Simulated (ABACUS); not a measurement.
## Energy of FeO along an even scaling of the cell

System: FeO (I4/mmm, 2 atoms in the cell).
Method: Kohn-Sham DFT of a periodic cell, PBE, PseudoDojo NC SR 0.4.1 PBE standard, spin-polarised (ABACUS 3.10.1).

The 7 runs differ only in the geometry, by an even scaling of the cell at fixed fractional positions. The structure derives from a Materials Project entry.

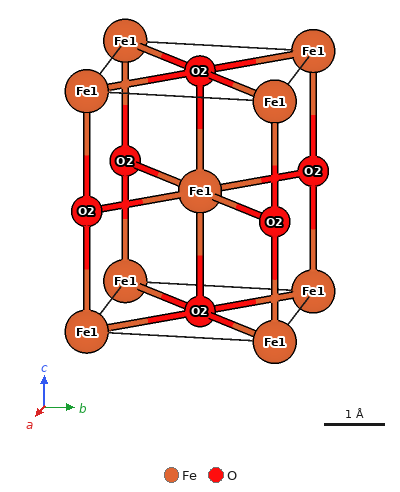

Figure 1. The structure of run 4 (ball-and-stick view of the cell 2 times as large as that of the calculation, set on its symmetry axes, seen slightly off an axis; atoms are numbered from 1 in the order of the input).

**The input of run 4**
```
INPUT_PARAMETERS
suffix              FeO
calculation         scf
basis_type          pw
pseudo_dir          ./
symmetry            1
dft_functional      pbe
ecutwfc             90
pseudo_rcut         10
nspin               2
nbands              17
ks_solver           dav
smearing_method     fd
smearing_sigma      0.00367493
scf_thr             1e-08
scf_nmax            100
mixing_type         broyden
mixing_beta         0.4
cal_force           1
cal_stress          1
kpar                4
```

**File STRU of run 4**
```
ATOMIC_SPECIES
Fe 55.8450 Fe.upf
O 15.9990 O.upf

LATTICE_CONSTANT
1.8897261246

LATTICE_VECTORS
-1.6021034130 1.6021034130 2.0833922500
1.6021034130 -1.6021034130 2.0833922500
1.6021034130 1.6021034130 -2.0833922500

ATOMIC_POSITIONS
Direct

Fe
0.0
1
0.0000000000 0.0000000000 0.0000000000 1 1 1 mag 3

O
0.0
1
0.5000000000 0.5000000000 0.0000000000 1 1 1 mag 0
```

**File KPT of run 4**
```
K_POINTS
0
Gamma
12 12 12 0 0 0
```

Command:
```bash
OMP_NUM_THREADS=1 mpirun -np 4 abacus > log
```

Run 5 differs from it as follows:
```diff
--1.6021034130 1.6021034130 2.0833922500
-1.6021034130 -1.6021034130 2.0833922500
-1.6021034130 1.6021034130 -2.0833922500
+-1.6127136786 1.6127136786 2.0971899518
+1.6127136786 -1.6127136786 2.0971899518
+1.6127136786 1.6127136786 -2.0971899518
```

**Results, with one run withheld**

| run | volume per atom (Å³) | free energy per atom, from the lowest run given (meV) | pressure (GPa) |
| --- | --- | --- | --- |
| 1 | 10.053 | 0.00 | 0.71 |
| 2 | 10.267 | 1.50 | −3.03 |
| 3 | 10.481 | 7.68 | −6.35 |
| 4 | 10.695 | 18.05 | −9.31 |
| 5 | 10.909 | ? | ? |
| 6 | 11.123 | 49.53 | −14.24 |
| 7 | 11.337 | 69.79 | −16.27 |

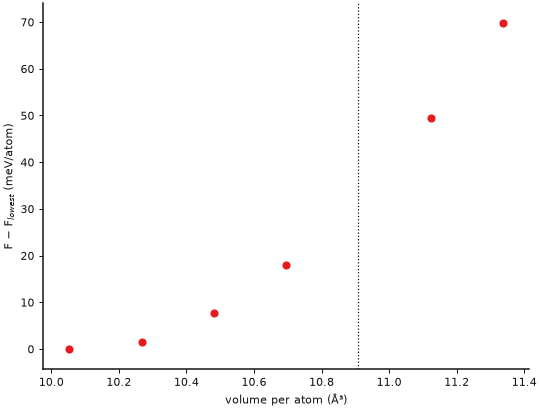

Figure 2. Free energy per atom of the runs given; the dotted line marks run 5.

What should run 5 give?

A cubic polynomial in V^(−2/3) (the Birch–Murnaghan form), fitted to the 6 runs given, misses them by at most 0.01 meV per atom. With x = V^(−2/3) − 0.20667 Å⁻², it reads F = 15.208 − 4115.8 x + 2.7321e+05 x² + 4.5606e+05 x³ (meV per atom). At run 5 it gives 32.15 meV per atom, and the run itself gives 32.15. The slope of the fit gives a pressure −dF/dV of −11.82 GPa there, and the run prints −11.94 GPa. The two needn't agree exactly: the fit is approximate, and the printed stress carries an error of its own. The fit has its minimum at 10.097 Å³ per atom, where V d²F/dV² gives 183 GPa. Cell shape and fractional positions are held, so this is the stiffness under even scaling; the relaxed bulk modulus wasn't computed.

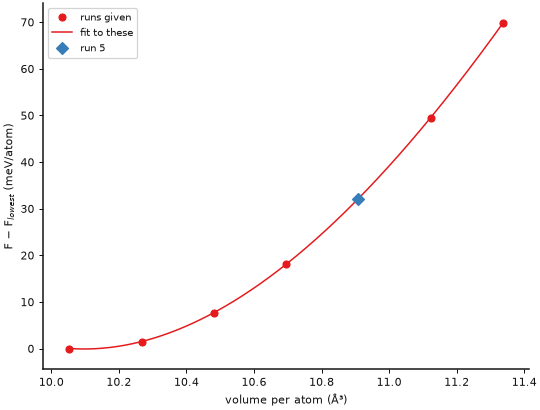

Figure 3. The fit and the withheld run.

**Some lines of the output (run 5)**
```
[...]
 E_Fermi        0.9720489093         13.2254039017
 E_Fermi        0.9651746408         13.1318746798
 E_Fermi        0.9648295745         13.1271798120
 E_Fermi        0.9662278382         13.1462041657
 E_Fermi        0.9664195092         13.1488119840
 E_Fermi        0.9663480501         13.1478397327
 E_Fermi        0.9664250851         13.1488878474
 E_Fermi        0.9664379257         13.1490625533
 E_KS(sigma->0) -283.7213408333      -3860.2268795324
 E_Fermi        0.9664651813         13.1494333840
 final etot is -3860.2336517 eV
 EFERMI = 13.149433384 eV
 TOTAL-PRESSURE: -119.357070 KBAR
 !FINAL_ETOT_IS -3860.2336516895738896 eV
```

Time and hardware: 7 timed runs behind this (PBE equation of state; inputs of 2 atoms) took 73 to 81 s of wall time each (median 79 s), on 4 MPI ranks of Intel Xeon Platinum 8259CL (Skylake/Cascade Lake). The hosts were shared, so the times are rough.
